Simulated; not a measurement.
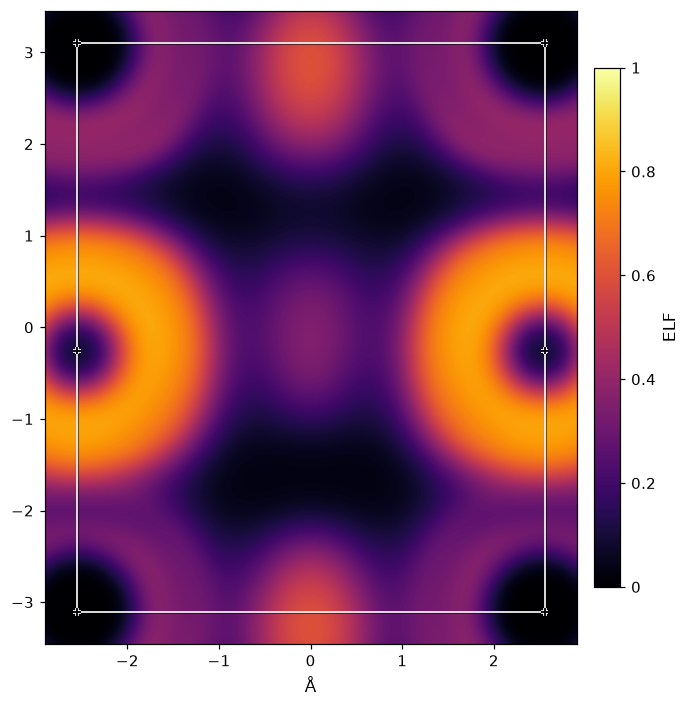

The ELF on a plane through atoms (crosses mark nuclei in the plane).

Theory: DFT, PBE, plane waves, PAW.

Candidates:
A. SnSe, a = 5.10 Å, b = 5.10 Å, c = 6.21 Å, α = 90.00°, β = 90.00°, γ = 120.00°. Space group P6₃mc; started from the wurtzite prototype, which need not be the ambient phase.
B. Ba$_{2}$PdO$_{3}$, a = 5.49 Å, b = 13.31 Å, c = 3.85 Å, α = 90.00°, β = 131.75°, γ = 90.00°. Space group C2/m; started from the measured structure prototype, which need not be the ambient phase; changed on purpose from its base cell (shear xy strain +4.7%); computed pressure about 2 GPa in this cell.

Question: Which candidate gave the map?

Answer: Candidate A: SnSe on the (100) plane of the conventional cell, which holds Sn and Se. Sn–Se (2.85 Å): the ELF is about 0.50 at the midpoint.

Wall-clock times: PBE single point (6 atoms), 27 s on 4 threads; PBE relaxation (4 atoms), 77 s on 2 threads. They ran on Arm Neoverse V1. The times give a sense of scale, and aren't a controlled comparison. The hosts were shared, and the program was a development build.
